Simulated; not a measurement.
## Run report: Si, single-point calculation (part 2 of 2)

Si (slab, 5 atoms in the cell); DFT LDA, scalar-relativistic, plane waves, PAW, spin-polarised; cutoff 420 eV, 9×9×1 k-mesh, Gaussian smearing of 0.05 eV, collinear spins. The structure derives from an entry of the Crystallography Open Database.

Geometry of the input (Å; fractional positions):
```
3.8198  0.0000  0.0000
-1.9099  3.3080  0.0000
0.0000  0.0000  20.8775
Si 0.3333  0.6667  0.1916
Si 0.0000  0.0000  0.2289
Si 0.0000  0.0000  0.3466
Si 0.6667  0.3333  0.3773
Si 1.3333  -0.3333  0.4602
```

```
WARN: the starting moments were not kept: the SCF closed with an absolute magnetisation of 6.2e-6 μB, where they sum to 2 μB in size (1 site). That is at most 0.1 of that sum. Measured as dr2_m measures the in/out step, that magnetisation stands 2.3e-12 eV from none, at or under the dr2_threshold of 1.0e-7 eV: it is no larger than a step whose dr2_m would equal this threshold. The system may hold no moment; this SCF shows only that its start led to no more than that. To try another start: raise the starting moments (crystal.atoms[].spin, magnetization.per_species, magnetization.initial_magnetization, or on a non-collinear deck that types none of these the spinor_matrix: blocks that start its atoms; where the total moment is fixed, keep their sum and leave initial_magnetization as it is; typed ones take the place of any that the run laid by itself, positive ones on a crystal's lanthanoids without a Hubbard term where scf.initial_density.shell_occupations: [] is typed) or, if the notice of its spin-set hold's release reads "site moments contracting" or "site moments show no strong build", lengthen the hold (scf.mixing.spin_hold: { on: { confirm: 4 } }). Each may lead to a state that holds a moment. A second SCF, from the converged charge density, with the starting moments and any scf.initial_density.shell_occupations laid on it anew, would have followed, and was not run: the deck does not ask for one (magnetization.retry_lost_moments is false, the default). To let it run, set magnetization.retry_lost_moments: true and run the deck again, where that key's refused combinations let it; where memory then withholds it, that run's warning says so.
WARN: The output density's exchange-correlation potential varies sharply where the density is thin. Do not read a vacuum level from v_tot or v_xc, or from such a field of the output density. On a cell that repeats whose density bears no net charge and no dipole along the vacuum's axis use v_es (v_loc + v_h of the components); under efield.dipole_correction with no amplitude use v_es + v_field, which holds any external_charges[].barrier, or the levels of the report's work_function block, which leave it out; under a non-zero efield.amplitude the vacuum is tilted and has no level; on a cell that repeats and bears such a dipole with no correction it is tilted too, and efield.dipole_correction with no amplitude gives each side of its ramp a level where efield: is served; in a cell that repeats whose density bears a net charge (total_charge, or a fill off its count) it is curved and has none; of a slab under crystal.periodic whose density bears no net charge use v_es, which has a level on each side, short of where the two are joined; of another it falls or rises all the way out and has none; of a slab beside external_charges read slab_vacuum_level instead, which it has where they leave it neutral. The grid or the basis barely resolves most such structure, and the values can differ between equally converged runs; as a rule a tighter scf.convergence.dr2_threshold does not remove it. Where the density itself ripples (under the LDA too) a higher basis.ecutwfc lessens it. The files hold the spikes' plane waves up to the density's cutoff. Files: v_tot_of_output_density and the like, and their columns of v_z.tsv (output.write_potential); v_xc_of_output_density and the like, and their columns of v_comp_z.tsv (output.write_potential_components). Measured: with its Gaussian average of σ = 0.25 Å subtracted twice, the exchange-correlation potential is over 0.1 eV at 32 of the grid points where the equally averaged density (valence and model cores) is under 1e-3 e/Å³, and 0.217 eV at the most among them, at an averaged density of 1.7e-5 e/Å³. The input density's (outcome.potential() and, of a run that writes arrays, v_tot and v_xc) is over 0.1 eV, so measured, at 32 points of its own thin density, 0.217 eV at the most. See output.write_potential in the manual, Limitations
SCF converged after 19 iterations
Magnetization: 0.0000 μB (10.0000 up, 10.0000 down)
Absolute magnetization: 0.0000 μB (∫|ρ↑−ρ↓|, with the PAW one-centre terms)
Spin contamination: 0.0000 ħ² per cell (⟨S²⟩ above its minimum at these occupations)
Per-site moments (μB) at R_I (Å): [(-8.804690718312428e-7, 0.9648835950262374), (1.2296407947711657e-7, 0.9648835950262374), (7.929619751725035e-8, 0.947409429655453), (3.0565741731402584e-8, 0.947409429655453), (1.2618797392771378e-6, 1.156207813681488)]
Free energy (F): -3039.474650 eV
Harris-Foulkes:  -3039.474650 eV  (|F-HF|=4.48e-10)
Internal energy: -3039.470666 eV  (E = F + TS)
E sigma→0 (E₀):  -3039.472658 eV
Entropy (-TS):   -0.003985 eV (-0.797 meV/atom)
Fermi energy:    -0.522862 eV
Dipole field:    D = 0.020641 V/Å  (p = 0.030092 e·Å, saw-weighted, corrected)
Work function:   Φ+ = 4.5242 eV   Φ− = 4.9551 eV
Levels:          The Fermi level and band energies are counted from a zero that moves with the ramp; work functions are not
--- Per-component energies (eV) ---
  E_band       = -110.550026
  E_kinetic    = 194.740159
  E_local      = -4288.231567  (includes V_loc(G=0)·N_el)
  E_nonlocal   = 135.150288
  E_hartree    = 2045.518188
  E_xc         = -270.507154
  E_vxc        = -230.815009  (∫ρ·V_xc dr)
  E_paw        = -2428.707803  (= ΣΔE_a)
  E_vpaw       = -12.472681  (= ΣTr[D̂ρ^β])
  E_aug_tail   = 0.000031  (compensation charges beyond the density's cutoff)
  E_efield     = 0.000311  (sawtooth field / dipole correction)
  E_vefield    = 0.043397  (∫n·V_field dr)
  E_ewald      = 1572.145228
  E_core_change = 0.421654  (= ΣΔE_core)
  E_smearing   = -0.003985  (= −TS)
  E_closure    = -0.000000  (closes the sum)
  Σ components = -3039.474650   (vs F -3039.474650, Δ=0.00e0)
--- Forces (eV/Å), atoms counted from 1 ---
  atom   1  Si     0.00000000    -0.00000000     0.73415021
  atom   2  Si    -0.00000000     0.00000000    -0.46834945
  atom   3  Si    -0.00000000    -0.00000000    -0.94855002
  atom   4  Si     0.00000000     0.00000000     1.59072615
  atom   5  Si    -0.00000000     0.00000000    -0.90793419
  max |Σ_I F_I| component: 4.27e-5 eV/Å
--- Band table (eV; the first three rows and the last of 24) ---
  k-point 0 ↑: bands = ["-12.9435", "-11.2052", "-8.3700", "-5.1716", "-2.1735", "-2.1735", "-2.1485", "-0.8967", "-0.8967", "0.1660", "0.2035", "0.2035", "1.1174", "1.9423", "2.5583", "2.9162"]
  k-point 1 ↑: bands = ["-12.7905", "-11.0585", "-8.2509", "-5.1332", "-3.2971", "-2.5614", "-2.1784", "-1.7857", "-1.1394", "-0.4953", "0.3934", "0.5857", "1.7904", "2.3538", "2.8524", "3.0864"]
  k-point 2 ↑: bands = ["-12.3353", "-10.6253", "-7.9379", "-5.5351", "-4.6512", "-3.4886", "-3.1976", "-1.8351", "-1.6481", "-1.3978", "0.2336", "0.9729", "1.2577", "1.8118", "3.2813", "3.7982"]
  k-point 11 ↓: bands = ["-9.5743", "-9.1026", "-8.0739", "-7.7301", "-7.7176", "-4.5960", "-4.4672", "-3.7772", "-3.1446", "-0.8921", "-0.8646", "0.6629", "1.5746", "3.0252", "3.7107", "4.1830"]
--- Löwdin populations: 5 sites ---
  site symbol       q [e]    m [muB]
     0     Si      3.9678    -0.0000
     1     Si      3.9728     0.0000
     2     Si      3.8507     0.0000
     3     Si      4.0066     0.0000
     4     Si      3.9358     0.0000
  spilling = 0.013313 (of n_electrons = 20.000000)
```

File populations.tsv
```
# site	symbol	l	j	q_up	q_dn
# orbitals = lowdin
# n_electrons = 20.000000
# spilling = 0.013313
0	Si	0_3S	-	0.674508	0.674509
0	Si	1_3P	-	1.309397	1.309399
1	Si	0_3S	-	0.612096	0.612096
1	Si	1_3P	-	1.374296	1.374296
2	Si	0_3S	-	0.639969	0.639969
2	Si	1_3P	-	1.285390	1.285390
3	Si	0_3S	-	0.600820	0.600820
3	Si	1_3P	-	1.402484	1.402484
4	Si	0_3S	-	0.911754	0.911754
4	Si	1_3P	-	1.056155	1.056152
```

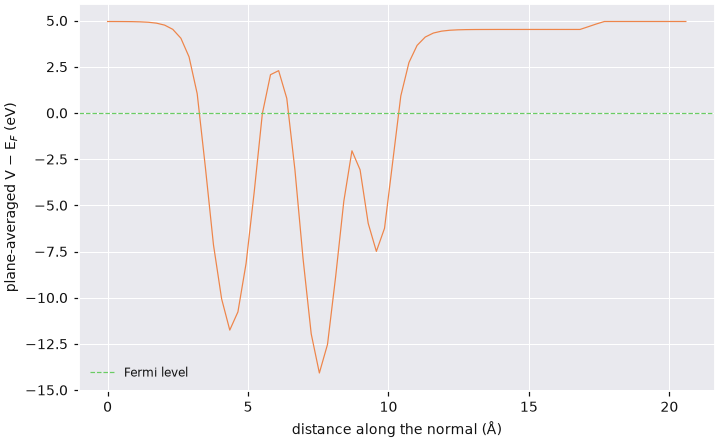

**Figure 1.** Plane average of the electrostatic potential energy of an electron across the cell, from the Fermi level. The vacuum level lies 4.52 eV above the Fermi level on the upper side and 4.96 eV on the lower.

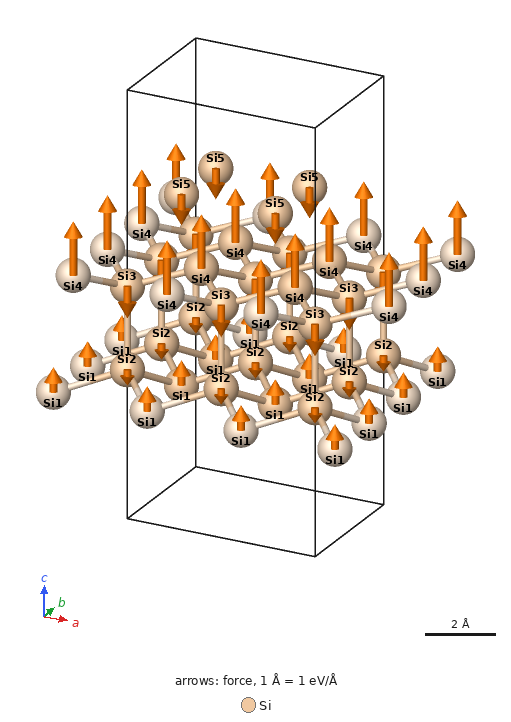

**Figure 2.** Forces on the atoms as orange arrows (ball-and-stick view of the 2 × 2 repeat of the cell, with the vacuum cut short, seen slightly off an axis; neighbours outside the cell are drawn fainter; atoms are numbered from 1 in the order of the input). The largest act on Si4 (1.59 eV/Å); Si3 (0.95 eV/Å); Si5 (0.91 eV/Å); Si1 (0.73 eV/Å). The geometry is not a stationary point of this energy.

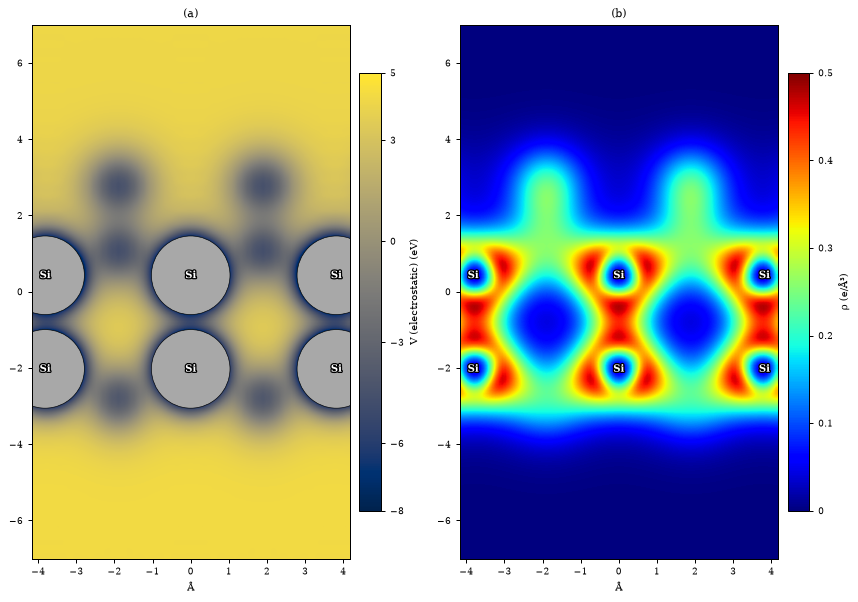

**Figure 3.** (a) electrostatic potential (local pseudopotential plus Hartree) felt by an electron; (b) valence electron density on the (11̄0) plane of the calculation cell, a cut from vacuum to vacuum. Grey discs, where drawn, cover atomic cores. The plane passes through Si nuclei. Si–Si (2.46 Å): ρ at the midpoint is about 0.44 e/Å³, a local maximum along the line. The density dies away to nearly zero in the vacuum. The plotted fields are those of the smooth pseudo-waves, so they aren't physical inside the PAW spheres.

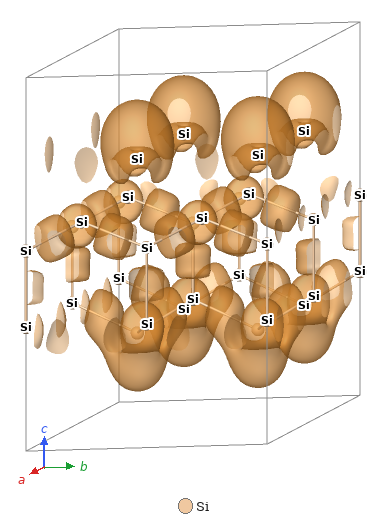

**Figure 4.** Isosurface of the electron localisation function at 0.75 (orange), seen slightly off an axis. Core shells and regions of very low density are left out. Sticks mark near contacts. Counts are for one cell; the picture repeats the cell along the surface. Along the contacts the grid gives the following. Si–Si (2.30 Å): the ELF peaks at about 0.95 between the atoms (a shared electron pair).

Summary

| quantity | value |
| --- | --- |
| outcome | converged |
| electrons treated | 20 |
| free energy | −3039.4747 eV |
| work function, top face | 4.52 eV |
| work function, bottom face | 4.96 eV |
| Fermi energy | −0.523 eV |
| gap on the k-point mesh | none (metallic) |
| net moment of the cell | 0.00 μB |
| integrated absolute moment | 0.00 μB |
| work function (upper face) | 4.52 eV |
| largest force (length of the vector) | 1.591 eV/Å |
| hardware | 1 thread of Intel Xeon (Granite Rapids), 128 GiB of memory available, shared host |
| wall time | 12 s |
| peak memory | 0.47 GiB |

Notes

Notes on the run: starting moments were lost or changed; the exchange-correlation potential is rough where the density is thin.
